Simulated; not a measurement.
System: HfSiO₄, space group I4_1/amd, 12 atoms in the primitive cell.

Space group I4_1/amd:1 (No. 141). a = 6.572 Å, b = 6.572 Å, c = 5.963 Å, α = 90.00°, β = 90.00°, γ = 90.00°
```
atom  site  symmetry       x       y       z
  Hf    4a      -4m2  0.0000  0.0000  0.0000
  Si    4b      -4m2  0.0000  0.0000  0.5000
   O   16h       .m.  0.3155  0.5000  0.1802
```

revPBE, built-in PAW, no spin polarisation, no spin-orbit coupling, 6×6×6 k mesh, 420 eV cutoff, Fermi-Dirac smearing of 0.05 eV.

What will the band structure and density of states look like? The path is Γ–X–M–Γ–Z–P–N–Z1–M|X–P.

The bands leave a gap. The gap along this path is 5.51 eV and indirect, from the valence-band top at Γ to the conduction-band bottom between Z and P; the smallest direct gap is 5.88 eV, between P and N. At P the lowest conduction band lies only 0.02 eV higher. The top valence level at Γ is a single band, not degenerate (spin aside). The top valence band spans 0.9 eV and the lowest conduction band 0.8 eV. The direct gaps are 6.02 eV at P, 5.90 eV at Γ and 7.07 eV at Z1.

Spin-orbit coupling is left out, which matters for Hf. The PAW data sets were made with another functional. LDA, GGA and most meta-GGA functionals understate gaps. The cell is at 11 GPa in this functional. In reduced coordinates of the cell that was run, X is (0, 0, 0.5), M is (−0.5, 0.5, 0.5), Z is (0.456, 0.456, −0.456), P is (0.25, 0.25, 0.25), N is (0, 0.5, 0) and Z1 is (−0.456, 0.544, 0.456).

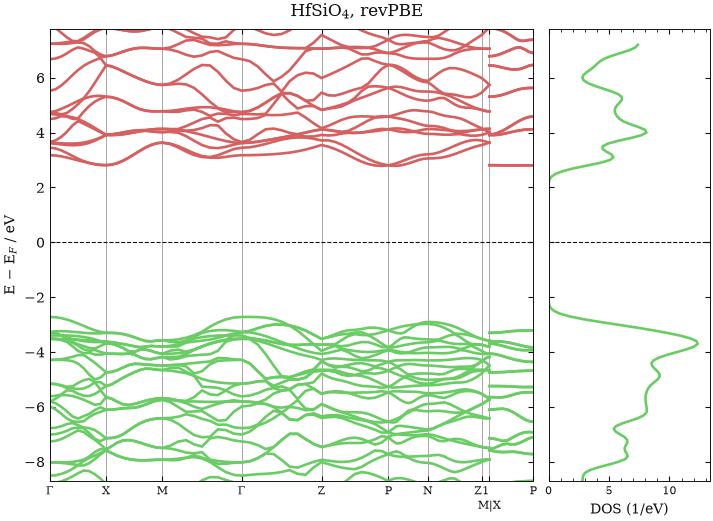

Band structure and density of states. Energies are counted from the Fermi level. The DOS curve is built from the levels of the k mesh with Gaussians 0.55 eV wide, which also blur the band edges; ripples of that width can come from the mesh.

The revPBE band structure behind this (12 atoms in its input) took 14 s (wall time) on 4 threads of Arm Neoverse V1, with a peak memory of 0.82 GiB. Launch command: `dft run input.yaml --threads 4 --pin off --max-ram 11264MiB --backend cpu --events-out ev --progress --plain --runs-dir out`. The host was shared, and the program was a development build.
